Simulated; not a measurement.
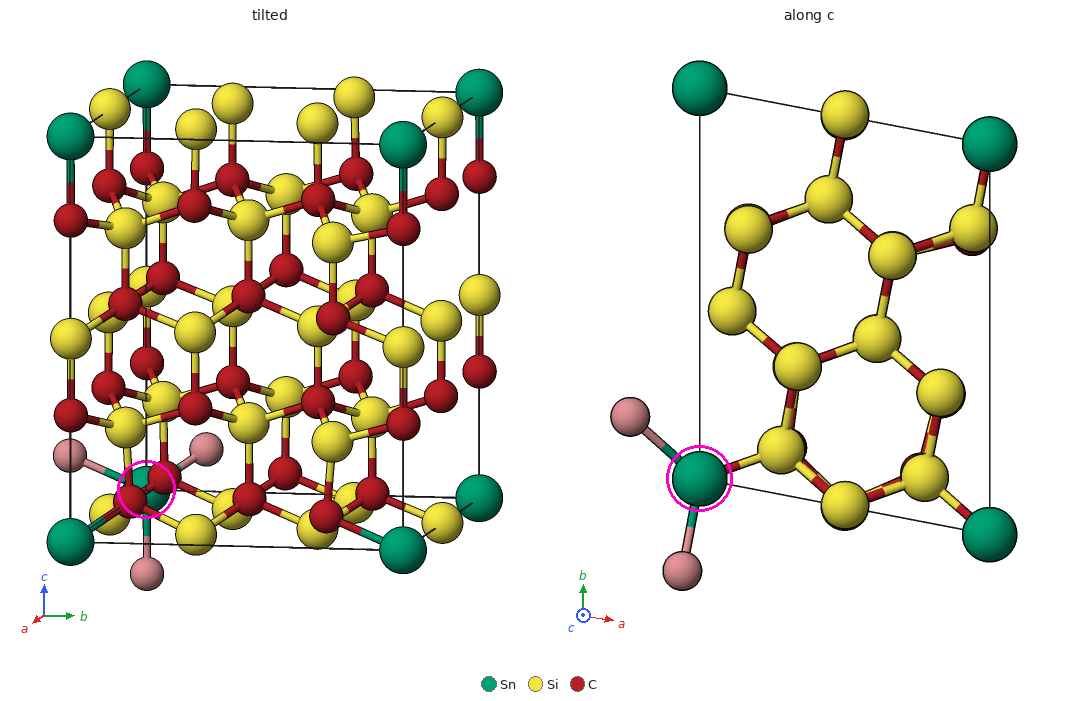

View slightly off an axis and along the c axis, drawn as a ball-and-stick model. Lines trace the edges of the cell (the run's own, in a reduced setting). The neighbours of the ringed atom that lie outside the box are added in fainter colours.

Cell: a = 6.152 Å, b = 8.138 Å, c = 10.096 Å, α = 90.00°, β = 90.00°, γ = 100.89°.

Pairs joined by sticks: C–Si up to 2.17 Å, C–Sn up to 2.79 Å (cut-off distances).

The composition is Si23SnC24.

Question: Which atoms are bonded to Si?

Answer: Four C in a distorted tetrahedral arrangement at about 1.8 to 1.9 Å.

Question: How do the bonded atoms link up through the crystal?

Answer: The bonds build a three-dimensional framework.

Origin of the cell: a structure as deposited in the Crystallography Open Database, repeated into a supercell with a point defect put in. The atoms were relaxed in a fixed cell with DFT, PBE, plane-wave PAW, scalar-relativistic.

At this level of theory the cell isn't at rest (compressed, at 8 GPa), so its distances can differ from those at equilibrium, the more so the softer the solid.

Run time: the run behind this (48 atoms in its input) took 7.7 min (wall time) on one thread of Arm Neoverse V2, with a peak memory of 1.4 GiB. The command was `dft run input.yaml --threads 1 --pin off --max-ram 3072MiB --backend cpu --events-out ev --progress --plain --runs-dir out`. The host was shared with other jobs. The program was a development build.
